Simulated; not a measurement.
**What a change does: single-point calculation on Cu**

System: Cu (P6₃/mmc, 2 atoms in the cell).
Method of run A: DFT PBE, scalar-relativistic, plane waves, PAW, no spin polarisation.

The structure derives from a Materials Project entry. Text and figures count atoms from 1; the logs count them from 0 in places.

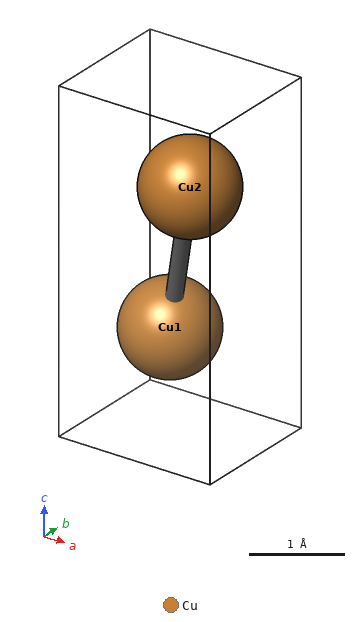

Fig. 1: The input geometry (ball-and-stick view of the cell of the calculation, seen slightly off an axis; atoms are numbered from 1 in the order of the input).

## Input file, run A
```yaml
crystal:
  lattice:
    - [2.5773537, 0.0, 0.0]
    - [-1.28867685, 2.2320537787, 0.0]
    - [0.0, 0.0, 3.812641197]
  atoms:
    - { symbol: Cu, position: [0.33333333, 0.66666667, 0.25] }
    - { symbol: Cu, position: [0.66666667, 0.33333333, 0.75] }
basis:
  ecutwfc: 420
kpoints:
  mp_grid: { grid: [18, 18, 10] }
hamiltonian:
  xc: pbe
scf:
  occupations: { method: gaussian, width: 0.1 }
output:
  forces: true
  stress: true
  eigenvalues: true
  populations: true
```

Launched with:
```bash
dft run input.yaml --threads 1 --pin off --max-ram 1331MiB --backend cpu --events-out ev --progress --plain --runs-dir out
```

Hardware: 1 thread of an x86-64 CPU, shared host.

## Output, shortened to warnings, some set-up lines, iterations and results (run A)
```
Basis set: ecut = 420 eV, 439 PW (Γ), exchange–correlation on 36×36×54 points (8 copies of the dense FFT grid, shifted against one another)
Symmetry: 24 space group operations
k-points: 222 of 3240
Initial density: superposition of atomic densities (neutral atoms: chi_scale 0, normalization atom), corrected by the library's trained network
[...]
SCF iter   1: F=—  HF=-13250.142360 eV  |F-HF|=—  |Δ(HF+E_count)|=         —  Δρ=1.63e-3  dr2=1.21e-4  ethr=1.77e-3  ⟨swp⟩=5.5  Hψ=19200  notcnv=0
SCF iter   2: F=—  HF=-13250.142958 eV  |F-HF|=—  |Δ(HF+E_count)|=   5.98e-4  Δρ=9.93e-4  dr2=5.13e-5  ethr=3.18e-7  ⟨swp⟩=3.1  Hψ=13379  notcnv=0
SCF iter   3: F=—  HF=-13250.143060 eV  |F-HF|=—  |Δ(HF+E_count)|=   1.01e-4  Δρ=3.71e-4  dr2=1.48e-5  ethr=1.35e-7  ⟨swp⟩=2.0  Hψ=7526  notcnv=0
SCF iter   4: F=—  HF=-13250.143053 eV  |F-HF|=—  |Δ(HF+E_count)|=   6.20e-6  Δρ=4.46e-5  dr2=1.52e-7  ethr=3.90e-8  ⟨swp⟩=2.1  Hψ=7561  notcnv=0
SCF iter   5: F=—  HF=-13250.143053 eV  |F-HF|=—  |Δ(HF+E_count)|=   6.70e-8  Δρ=1.73e-5  dr2=2.07e-8  ethr=4.01e-10  ⟨swp⟩=2.3  Hψ=8389  notcnv=0
SCF iter   6: F=-13250.143053 eV  HF=-13250.143053 eV  |F-HF|=7.82e-11  |Δ(HF+E_count)|=   1.16e-8  Δρ=9.64e-7  dr2=7.99e-11  ethr=5.46e-11  ⟨swp⟩=4.8  Hψ=20638  notcnv=0
SCF 1 converged in 6 iterations: F = -13250.143053 eV  dr2 = 7.99e-11
SCF converged after 6 iterations
Free energy (F): -13250.143053 eV
Harris-Foulkes:  -13250.143053 eV  (|F-HF|=7.82e-11)
Internal energy: -13250.140827 eV  (E = F + TS)
E sigma→0 (E₀):  -13250.141940 eV
Entropy (-TS):   -0.002226 eV (-1.113 meV/atom)
Fermi energy:    18.435218 eV
--- Per-component energies (eV) ---
  E_band       = -663.716315
  E_kinetic    = 602.256534
  E_local      = -7843.325535  (includes V_loc(G=0)·N_el)
  E_nonlocal   = 778.333796
  E_hartree    = 3466.251657
  E_xc         = -180.607441
  E_vxc        = -233.183452  (∫ρ·V_xc dr)
  E_paw        = -3323.995819  (= ΣΔE_a)
  E_vpaw       = -900.302062  (= ΣTr[D̂ρ^β])
  E_aug_tail   = 0.000499  (compensation charges beyond the density's cutoff)
  E_ewald      = -6749.054519
  E_smearing   = -0.002226  (= −TS)
  E_closure    = 0.000000  (closes the sum)
  Σ components = -13250.143053   (vs F -13250.143053, Δ=0.00e0)
--- Forces (eV/Å), atoms counted from 1 ---
  atom   1  Cu    -0.00000000     0.00000000     0.00000000
  atom   2  Cu     0.00000000     0.00000000     0.00000000
  max |Σ_I F_I| component: 0.00e0 eV/Å
--- Stress (GPa, compression-positive) ---
       10.178694       0.000000       0.000000
        0.000000      10.178694       0.000000
        0.000000       0.000000      31.232787
  P = ⅓ Tr σ = 17.1967 GPa (171.967 kbar)
--- Löwdin populations: 2 sites ---
  site symbol       q [e]
     0     Cu     18.8399
     1     Cu     18.8399
  spilling = 0.008428 (of n_electrons = 38.000000)
```

For run B the input was changed thus:
```diff
+  dispersion: d3bjatm
-  populations: true
```

Predict how the results change.

The total energies belong to different models, so their difference says nothing on which is more stable or more accurate. The pressure goes from 17.20 to 10.04 GPa. The dispersion correction adds attraction between all atoms, which pulls the cell inwards and lowers the pressure. The number of SCF iterations is the same.

## Output, shortened to warnings, some set-up lines, iterations and results (run B)
```
Basis set: ecut = 420 eV, 439 PW (Γ), exchange–correlation on 36×36×54 points (8 copies of the dense FFT grid, shifted against one another)
Symmetry: 24 space group operations
k-points: 222 of 3240
Initial density: superposition of atomic densities (neutral atoms: chi_scale 0, normalization atom), corrected by the library's trained network
[...]
SCF iter   1: F=—  HF=-13251.238125 eV  |F-HF|=—  |Δ(HF+E_count)|=         —  Δρ=1.63e-3  dr2=1.21e-4  ethr=1.77e-3  ⟨swp⟩=5.5  Hψ=19200  notcnv=0
SCF iter   2: F=—  HF=-13251.238723 eV  |F-HF|=—  |Δ(HF+E_count)|=   5.98e-4  Δρ=9.93e-4  dr2=5.13e-5  ethr=3.18e-7  ⟨swp⟩=3.1  Hψ=13379  notcnv=0
SCF iter   3: F=—  HF=-13251.238825 eV  |F-HF|=—  |Δ(HF+E_count)|=   1.01e-4  Δρ=3.71e-4  dr2=1.48e-5  ethr=1.35e-7  ⟨swp⟩=2.0  Hψ=7526  notcnv=0
SCF iter   4: F=—  HF=-13251.238818 eV  |F-HF|=—  |Δ(HF+E_count)|=   6.20e-6  Δρ=4.46e-5  dr2=1.52e-7  ethr=3.90e-8  ⟨swp⟩=2.1  Hψ=7561  notcnv=0
SCF iter   5: F=—  HF=-13251.238818 eV  |F-HF|=—  |Δ(HF+E_count)|=   6.70e-8  Δρ=1.73e-5  dr2=2.07e-8  ethr=4.01e-10  ⟨swp⟩=2.3  Hψ=8389  notcnv=0
SCF iter   6: F=-13251.238818 eV  HF=-13251.238818 eV  |F-HF|=8.00e-11  |Δ(HF+E_count)|=   1.16e-8  Δρ=9.64e-7  dr2=7.99e-11  ethr=5.46e-11  ⟨swp⟩=4.8  Hψ=20638  notcnv=0
SCF 1 converged in 6 iterations: F = -13251.238818 eV  dr2 = 7.99e-11
SCF converged after 6 iterations
Free energy (F): -13251.238818 eV
Harris-Foulkes:  -13251.238818 eV  (|F-HF|=8.00e-11)
Internal energy: -13251.236592 eV  (E = F + TS)
E sigma→0 (E₀):  -13251.237705 eV
Entropy (-TS):   -0.002226 eV (-1.113 meV/atom)
Fermi energy:    18.435218 eV
--- Per-component energies (eV) ---
  E_band       = -663.716315
  E_kinetic    = 602.256534
  E_local      = -7843.325535  (includes V_loc(G=0)·N_el)
  E_nonlocal   = 778.333796
  E_hartree    = 3466.251657
  E_xc         = -180.607441
  E_vxc        = -233.183452  (∫ρ·V_xc dr)
  E_paw        = -3323.995819  (= ΣΔE_a)
  E_vpaw       = -900.302062  (= ΣTr[D̂ρ^β])
  E_aug_tail   = 0.000499  (compensation charges beyond the density's cutoff)
  E_ewald      = -6749.054519
  E_disp       = -1.095765  (pairwise vdW)
  E_smearing   = -0.002226  (= −TS)
  E_closure    = -0.000000  (closes the sum)
  Σ components = -13251.238818   (vs F -13251.238818, Δ=0.00e0)
--- Forces (eV/Å), atoms counted from 1 ---
  atom   1  Cu     0.00000000    -0.00000000     0.00000000
  atom   2  Cu     0.00000000     0.00000000     0.00000000
  max |Σ_I F_I| component: 0.00e0 eV/Å
--- Stress (GPa, compression-positive) ---
        3.030619       0.000000       0.000000
        0.000000       3.030619       0.000000
        0.000000       0.000000      24.044749
  P = ⅓ Tr σ = 10.0353 GPa (100.353 kbar)
```

## The two runs side by side

```csv
quantity,run A,run B
outcome,converged,converged
free energy per atom (eV),−6625.0715,−6625.6194
"energy per atom, smearing taken to zero (eV)",−6625.0710,−6625.6189
gap on the mesh (eV),0.00,0.00
pressure (GPa),17.20,10.04
largest force (eV/Å),0.000,0.000
SCF iterations,6,6
irreducible k-points,222,222
plane waves at Γ,439,439
wall time (shared host),16 s,12 s
```
